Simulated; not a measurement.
Nudged elastic band, with input and output: Al4Ga4P8H (charge +1) (part 2 of 2)

Al4Ga4P8H (defect cell, 17 atoms in the cell, total charge +1); DFT PBE, scalar-relativistic, plane waves, PAW, no spin polarisation; cutoff 420 eV, 3×3×3 k-mesh, Gaussian smearing of 0.02 eV. The structure derives from a Materials Project entry. It belongs to a series of runs on one base structure; here: climbing-image band for the jump of H by 0.69 A.

Geometry of the input (Å; fractional positions):
```
3.8961  -3.8961  5.5020
-3.8961  -3.8961  -5.5020
3.8961  3.8961  -5.5020
Al 0.4992  -0.0069  0.0062
Al -0.0064  0.0000  0.4945
Al 0.0025  0.4894  0.0030
Al 0.5017  0.5103  0.4946
Ga 0.4885  0.4901  0.0034
Ga 0.0009  0.5015  0.5016
Ga 0.0513  0.0785  0.0252
Ga 0.5008  -0.0000  0.4937
P  0.7526  0.1288  0.3755
P  0.2483  0.1169  0.8692
P  0.2479  0.6272  0.3745
P  0.7179  0.5742  0.8634
P  0.7373  0.1178  0.8694
P  0.2609  0.1359  0.3868
P  0.2466  0.6207  0.8752
P  0.7534  0.6279  0.3755
H  -0.1090  0.7923  -0.0098
```

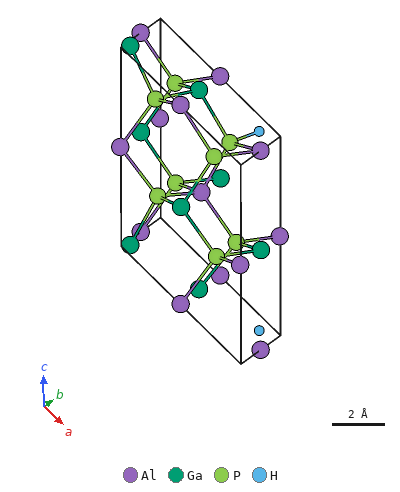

The input geometry (ball-and-stick view of the cell of the calculation, seen slightly off an axis).

### Output, continued
```
--- Band table (eV; the first three rows and the last of 14) ---
  k-point 0: bands = ["-9.0120", "-8.8861", "-8.8742", "-8.8192", "-8.8163", "-8.4877", "-8.4581", "-8.4516", "-8.4434", "-8.4369", "-8.4359", "-8.3710", "-8.3668", "-8.3507", "-8.3416", "-8.3397", "-8.3394", "-8.3265", "-8.2593", "-8.2572", "-6.2353", "-4.8879", "-4.4174", "-4.2856", "-4.1309", "-3.7029", "-3.4989", "-3.4906", "-1.1624", "-0.5526", "-0.5236", "-0.1796", "-0.0534", "0.1946", "0.3748", "2.4162", "3.3032", "3.3169", "3.5403", "3.5580", "3.5794", "4.3229", "4.5983", "4.6325", "4.7695", "4.8081", "4.9046", "4.9623", "5.0222", "5.5976", "5.6593", "5.7032", "6.6600", "6.8052", "7.4724", "7.5425", "7.6381", "7.6979", "7.7848", "8.3886", "8.4169", "8.5073", "8.6412", "9.5432", "10.0626", "10.0685", "10.2165", "10.3448", "10.3939"]
  k-point 1: bands = ["-9.0118", "-8.8862", "-8.8739", "-8.8190", "-8.8160", "-8.4870", "-8.4563", "-8.4512", "-8.4428", "-8.4374", "-8.4353", "-8.3707", "-8.3653", "-8.3514", "-8.3426", "-8.3416", "-8.3397", "-8.3294", "-8.2598", "-8.2575", "-5.9614", "-5.1284", "-4.5310", "-4.2635", "-4.1091", "-3.8406", "-3.8042", "-3.7298", "-0.7097", "-0.1529", "-0.0490", "0.2109", "0.2975", "0.6888", "1.1381", "2.1435", "2.8116", "2.8302", "3.1785", "3.4479", "3.5323", "3.6101", "3.6687", "3.6965", "3.8378", "4.1455", "4.3559", "4.5291", "4.8953", "4.9480", "5.3684", "5.4170", "7.3412", "7.6778", "8.0330", "8.1465", "8.3589", "8.6674", "8.8534", "9.1390", "9.2982", "9.5109", "9.7578", "10.0866", "10.5216", "10.5594", "10.6183", "10.6547", "10.7595"]
  k-point 2: bands = ["-9.0119", "-8.8857", "-8.8741", "-8.8191", "-8.8164", "-8.4890", "-8.4591", "-8.4509", "-8.4402", "-8.4362", "-8.4340", "-8.3710", "-8.3672", "-8.3503", "-8.3424", "-8.3396", "-8.3391", "-8.3319", "-8.2599", "-8.2576", "-5.9354", "-5.1576", "-4.6404", "-4.1825", "-4.0290", "-3.9562", "-3.7662", "-3.6914", "-0.6440", "-0.1725", "0.0701", "0.2043", "0.5215", "0.5861", "0.7358", "1.7981", "2.9179", "2.9736", "3.2120", "3.5072", "3.5521", "3.6481", "3.6939", "3.7045", "3.8093", "4.3431", "4.3607", "4.4650", "4.9976", "5.0018", "5.4064", "5.4360", "7.1505", "7.8637", "8.0090", "8.1996", "8.2760", "8.5317", "8.7132", "8.9525", "9.1702", "9.6076", "9.8579", "9.9845", "10.4894", "10.5421", "10.5703", "10.6094", "10.7729"]
  k-point 13: bands = ["-9.0120", "-8.8864", "-8.8740", "-8.8190", "-8.8167", "-8.4877", "-8.4587", "-8.4506", "-8.4435", "-8.4376", "-8.4361", "-8.3709", "-8.3668", "-8.3500", "-8.3415", "-8.3396", "-8.3393", "-8.3275", "-8.2595", "-8.2571", "-5.8671", "-5.0164", "-4.5592", "-4.4177", "-4.3582", "-4.2311", "-3.6072", "-3.4497", "-0.7605", "0.0003", "0.1276", "0.5743", "0.6533", "0.9390", "1.1157", "1.8731", "2.6620", "2.7845", "3.0490", "3.0620", "3.2383", "3.3409", "3.4939", "3.7283", "3.8328", "3.8653", "4.5590", "4.5841", "4.6866", "4.9042", "4.9213", "5.0085", "7.5709", "8.1626", "8.4401", "8.8885", "8.9180", "9.1387", "9.2574", "9.2781", "9.3656", "9.5540", "9.8350", "10.1588", "10.3995", "10.6204", "10.8286", "10.9164", "11.1243"]
this run last wrote the band of iteration 3 to [file]
--- NEB band (7 images, 3 band iterations, 119 SCF iterations) ---
  forward barrier  = 0.003085 eV
  backward barrier = 0.003085 eV
  lagrangian_above_aufbau_ev (what the smearing adds, to first order; not taken off the barriers): saddle image -0.000000 eV, end points -0.000000 and -0.000000 eV
  climbing image's point = of an order that was not read
  energies are F+E_penalty+E_count in eV, relative to image 0
  image     s (Å)  Δ vs image 0  max|band force component| (eV/Å)
      0    0.0000      0.000000                                 —
      1    0.1224      0.000837                          1.477e-2
      2    0.2448      0.002374                          2.506e-2
  *   3    0.3673      0.003085                          2.945e-2
      4    0.4898      0.002374                          2.506e-2
      5    0.6123      0.000837                          1.477e-2
      6    0.7347      0.000000                                 —
  climbing-image geometry (image 3):
  cell:  # Å, volume = 334.0683 Å³
    - [3.896075142, -3.896075142, 5.5019999428]
    - [-3.896075142, -3.896075142, -5.5019999428]
    - [3.896075142, 3.896075142, -5.5019999428]
  atoms:
    - { symbol: Al, position: [0.5026376770104495, -0.003688136370981504, 0.006202958906617817] }
    - { symbol: Al, position: [-0.009891094233661829, -0.0036881345357539508, 0.49367418847212063] }
    - { symbol: Al, position: [0.009290006020781005, 0.500006746730246, 0.006067755159863408] }
    - { symbol: Al, position: [0.49393899153512544, 0.5000067482246368, 0.49071674384005437] }
    - { symbol: Ga, position: [0.48684655908558755, 0.4890120936660624, 0.0021655345431792505] }
    - { symbol: Ga, position: [0.0003992863192939597, 0.5013767566956138, 0.5009774684098166] }
    - { symbol: Ga, position: [0.05495794325850608, 0.08225476620191094, 0.027296822803205258] }
    - { symbol: Ga, position: [0.5039392450946687, 0.0002741631302486335, 0.4963349168922344] }
    - { symbol: P, position: [0.7531188122496931, 0.12877093508620482, 0.37565212171424256] }
    - { symbol: P, position: [0.24754482570956532, 0.11587625612048003, 0.8683314321148021] }
    - { symbol: P, position: [0.2505138256658244, 0.6276248034850687, 0.37711097634727064] }
    - { symbol: P, position: [0.7122245267018232, 0.5710267960839989, 0.8588022722553623] }
    - { symbol: P, position: [0.7435750517330716, 0.1271781086200221, 0.8721428851962804] }
    - { symbol: P, position: [0.255035223223925, 0.12717810936764135, 0.3836030586082784] }
    - { symbol: P, position: [0.2495229584896802, 0.6240018662211332, 0.8747863530408386] }
    - { symbol: P, position: [0.7492155128124511, 0.624001867550704, 0.3744789085590914] }
    - { symbol: H, position: [-0.15445290407678441, 0.7931233054227638, -0.0524237916132585] }
```

### The last band as extended XYZ (Å, eV, eV/Å)
```
17
Lattice="3.8961 -3.8961 5.5020 -3.8961 -3.8961 -5.5020 3.8961 3.8961 -5.5020" Properties=species:S:1:pos:R:3:forces:R:3 image=0 energy=-23357.15728
Al    1.9961   -1.8939    2.7510    0.0000  -0.0017  -0.0006
Al    1.9017    1.9516   -2.7564    0.0031   0.0014  -0.0013
Al   -1.8853   -1.9049   -2.6955    0.0059  -0.0067   0.0015
Al    1.8934   -2.0156   -2.7687   -0.0017  -0.0035   0.0027
Ga    0.0069   -3.7995   -0.0271    0.0001   0.0058  -0.0096
Ga    0.0039   -0.0034   -5.5136   -0.0007  -0.0005   0.0017
Ga   -0.0076   -0.4073   -0.2883   -0.0017  -0.0036  -0.0017
Ga    3.8748   -0.0274    0.0391    0.0004  -0.0016   0.0000
P     3.8933   -1.9708    1.3663   -0.0003   0.0006  -0.0027
P     3.8986    1.9636   -4.0589    0.0014   0.0029   0.0058
P    -0.0184   -1.9503   -4.1471   -0.0001   0.0001  -0.0017
P     3.9236   -1.6702   -3.9603   -0.0005  -0.0006   0.0017
P     5.8009    0.0561   -1.3750   -0.0049  -0.0004   0.0020
P     1.9941   -0.0388   -1.4405   -0.0002  -0.0019  -0.0001
P     1.9522    0.0307   -6.8735    0.0005   0.0040   0.0014
P     1.9520   -3.9187   -1.3753   -0.0023   0.0019   0.0022
H    -3.5495   -2.7004   -4.9052    0.0009   0.0036  -0.0012
17
Lattice="3.8961 -3.8961 5.5020 -3.8961 -3.8961 -5.5020 3.8961 3.8961 -5.5020" Properties=species:S:1:pos:R:3:forces:R:3 image=1 energy=-23357.15645
Al    1.9975   -1.9035    2.7524   -0.0002   0.0010   0.0015
Al    1.9011    1.9602   -2.7530   -0.0003   0.0001   0.0007
Al   -1.8861   -1.9246   -2.7089    0.0005  -0.0008  -0.0008
Al    1.8912   -1.9976   -2.7572   -0.0028  -0.0045  -0.0028
Ga    0.0045   -3.7952   -0.0251   -0.0010   0.0030   0.0026
Ga    0.0028   -0.0033   -5.5127   -0.0005  -0.0022  -0.0023
Ga   -0.0065   -0.4189   -0.2946   -0.0033   0.0023   0.0115
Ga    3.8813   -0.0298    0.0395   -0.0013   0.0008   0.0006
P     3.8949   -1.9717    1.3677   -0.0009  -0.0008  -0.0003
P     3.8983    1.9663   -4.0548   -0.0005   0.0036  -0.0004
P    -0.0124   -1.9518   -4.1489   -0.0014   0.0005   0.0005
P     3.9136   -1.6608   -3.9540   -0.0010   0.0010   0.0060
P     5.7996    0.0373   -1.3857   -0.0022   0.0011  -0.0010
P     1.9927   -0.0249   -1.4291    0.0033  -0.0018  -0.0036
P     1.9515    0.0219   -6.8729   -0.0005   0.0004   0.0010
P     1.9500   -3.9088   -1.3729   -0.0003  -0.0013   0.0009
H    -3.6629   -2.6940   -4.9186    0.0121  -0.0023  -0.0142
17
Lattice="3.8961 -3.8961 5.5020 -3.8961 -3.8961 -5.5020 3.8961 3.8961 -5.5020" Properties=species:S:1:pos:R:3:forces:R:3 image=2 energy=-23357.15491
Al    1.9975   -1.9118    2.7523    0.0001   0.0014   0.0017
Al    1.9001    1.9683   -2.7513   -0.0006   0.0007   0.0012
Al   -1.8871   -1.9427   -2.7212    0.0011  -0.0022  -0.0020
Al    1.8894   -1.9790   -2.7454   -0.0029  -0.0050  -0.0036
Ga    0.0022   -3.7939   -0.0240   -0.0007   0.0033   0.0039
Ga    0.0015   -0.0030   -5.5127   -0.0003  -0.0033  -0.0038
Ga   -0.0035   -0.4259   -0.2988   -0.0028   0.0020   0.0161
Ga    3.8887   -0.0305    0.0400   -0.0009   0.0010   0.0014
P     3.8957   -1.9720    1.3682   -0.0007  -0.0011  -0.0006
P     3.8972    1.9670   -4.0534   -0.0003   0.0058  -0.0003
P    -0.0063   -1.9520   -4.1497   -0.0011   0.0007   0.0004
P     3.9046   -1.6555   -3.9496   -0.0016   0.0063   0.0137
P     5.7995    0.0210   -1.3964   -0.0032   0.0005  -0.0019
P     1.9926   -0.0100   -1.4181    0.0040  -0.0017  -0.0040
P     1.9505    0.0134   -6.8731   -0.0006   0.0000   0.0015
P     1.9483   -3.8998   -1.3719   -0.0001  -0.0014   0.0014
H    -3.7791   -2.6926   -4.9239    0.0107  -0.0068  -0.0250
17
Lattice="3.8961 -3.8961 5.5020 -3.8961 -3.8961 -5.5020 3.8961 3.8961 -5.5020" Properties=species:S:1:pos:R:3:forces:R:3 image=3 energy=-23357.15420
Al    1.9969   -1.9198    2.7517    0.0003   0.0010   0.0016
Al    1.8992    1.9763   -2.7503   -0.0003   0.0010   0.0016
Al   -1.8882   -1.9606   -2.7333    0.0022  -0.0039  -0.0031
Al    1.8882   -1.9606   -2.7333   -0.0022  -0.0039  -0.0031
Ga    0.0000   -3.7936   -0.0238    0.0000   0.0034   0.0042
Ga    0.0000   -0.0031   -5.5128    0.0000  -0.0033  -0.0042
Ga    0.0000   -0.4282   -0.3004    0.0000   0.0016   0.0172
Ga    3.8961   -0.0307    0.0403    0.0000   0.0010   0.0014
P     3.8961   -1.9723    1.3683    0.0000  -0.0006  -0.0005
P     3.8961    1.9672   -4.0531    0.0000   0.0065  -0.0002
P     0.0000   -1.9520   -4.1497    0.0000   0.0005   0.0000
P     3.8961   -1.6537   -3.9483    0.0000   0.0093   0.0176
P     5.7995    0.0054   -1.4071   -0.0035  -0.0008  -0.0031
P     1.9927    0.0054   -1.4071    0.0035  -0.0008  -0.0031
P     1.9492    0.0049   -6.8735   -0.0004  -0.0010   0.0016
P     1.9468   -3.8912   -1.3715    0.0004  -0.0010   0.0016
H    -3.8961   -2.6926   -4.9251    0.0000  -0.0089  -0.0294
17
Lattice="3.8961 -3.8961 5.5020 -3.8961 -3.8961 -5.5020 3.8961 3.8961 -5.5020" Properties=species:S:1:pos:R:3:forces:R:3 image=4 energy=-23357.15491
Al    1.9960   -1.9278    2.7507    0.0006   0.0007   0.0012
Al    1.8986    1.9843   -2.7497   -0.0001   0.0014   0.0017
Al   -1.8894   -1.9790   -2.7454    0.0029  -0.0050  -0.0036
Al    1.8871   -1.9427   -2.7212   -0.0011  -0.0022  -0.0020
Ga   -0.0022   -3.7939   -0.0240    0.0007   0.0033   0.0039
Ga   -0.0015   -0.0030   -5.5127    0.0003  -0.0033  -0.0038
Ga    0.0035   -0.4259   -0.2988    0.0028   0.0020   0.0161
Ga    3.9035   -0.0305    0.0400    0.0009   0.0010   0.0014
P     3.8965   -1.9720    1.3682    0.0007  -0.0011  -0.0006
P     3.8949    1.9670   -4.0534    0.0003   0.0058  -0.0003
P     0.0063   -1.9520   -4.1497    0.0011   0.0007   0.0004
P     3.8876   -1.6555   -3.9496    0.0016   0.0063   0.0137
P     5.7996   -0.0100   -1.4181   -0.0040  -0.0017  -0.0040
P     1.9926    0.0210   -1.3964    0.0032   0.0005  -0.0019
P     1.9478   -0.0037   -6.8739    0.0001  -0.0014   0.0014
P     1.9455   -3.8827   -1.3711    0.0006   0.0000   0.0015
H    -4.0131   -2.6926   -4.9239   -0.0107  -0.0068  -0.0250
17
Lattice="3.8961 -3.8961 5.5020 -3.8961 -3.8961 -5.5020 3.8961 3.8961 -5.5020" Properties=species:S:1:pos:R:3:forces:R:3 image=5 energy=-23357.15645
Al    1.9950   -1.9359    2.7490    0.0003   0.0001   0.0007
Al    1.8986    1.9926   -2.7496    0.0002   0.0010   0.0015
Al   -1.8912   -1.9976   -2.7572    0.0028  -0.0045  -0.0028
Al    1.8861   -1.9246   -2.7089   -0.0005  -0.0008  -0.0008
Ga   -0.0045   -3.7952   -0.0251    0.0010   0.0030   0.0026
Ga   -0.0028   -0.0033   -5.5127    0.0005  -0.0022  -0.0023
Ga    0.0065   -0.4189   -0.2946    0.0033   0.0023   0.0115
Ga    3.9109   -0.0298    0.0395    0.0013   0.0008   0.0006
P     3.8972   -1.9717    1.3677    0.0009  -0.0008  -0.0003
P     3.8939    1.9663   -4.0548    0.0005   0.0036  -0.0004
P     0.0124   -1.9518   -4.1489    0.0014   0.0005   0.0005
P     3.8785   -1.6608   -3.9540    0.0010   0.0010   0.0060
P     5.7994   -0.0249   -1.4291   -0.0033  -0.0018  -0.0036
P     1.9926    0.0373   -1.3857    0.0022   0.0011  -0.0010
P     1.9461   -0.0127   -6.8749    0.0003  -0.0013   0.0009
P     1.9446   -3.8742   -1.3709    0.0005   0.0004   0.0010
H    -4.1293   -2.6940   -4.9186   -0.0121  -0.0023  -0.0142
17
Lattice="3.8961 -3.8961 5.5020 -3.8961 -3.8961 -5.5020 3.8961 3.8961 -5.5020" Properties=species:S:1:pos:R:3:forces:R:3 image=6 energy=-23357.15728
Al    1.9944   -1.9445    2.7456   -0.0031   0.0014  -0.0013
Al    1.9000    2.0021   -2.7510    0.0000  -0.0017  -0.0006
Al   -1.8934   -2.0156   -2.7687    0.0017  -0.0035   0.0027
Al    1.8853   -1.9049   -2.6955   -0.0059  -0.0067   0.0015
Ga   -0.0069   -3.7995   -0.0271   -0.0001   0.0058  -0.0096
Ga   -0.0039   -0.0034   -5.5136    0.0007  -0.0005   0.0017
Ga    0.0076   -0.4073   -0.2883    0.0017  -0.0036  -0.0017
Ga    3.9174   -0.0274    0.0391   -0.0004  -0.0016   0.0000
P     3.8989   -1.9708    1.3663    0.0003   0.0006  -0.0027
P     3.8936    1.9636   -4.0589   -0.0014   0.0029   0.0058
P     0.0184   -1.9503   -4.1471    0.0001   0.0001  -0.0017
P     3.8686   -1.6702   -3.9603    0.0005  -0.0006   0.0017
P     5.7980   -0.0388   -1.4405    0.0002  -0.0019  -0.0001
P     1.9912    0.0561   -1.3750    0.0049  -0.0004   0.0020
P     1.9441   -0.0227   -6.8773    0.0023   0.0019   0.0022
P     1.9439   -3.8653   -1.3715   -0.0005   0.0040   0.0014
H    -4.2426   -2.7004   -4.9052   -0.0009   0.0036  -0.0012
```

Cost: a run of the PBE path search behind this (17 atoms in its input) took 2.9 min of wall time on 4 threads of AMD EPYC 7B13 (Zen 3), with a peak memory of 2.2 GiB. The command was `dft run input.yaml --threads 4 --pin off --max-ram 8192MiB --backend cpu --events-out ev --progress --plain --runs-dir out`. The host was shared, so the time is rough. The program was a development build.
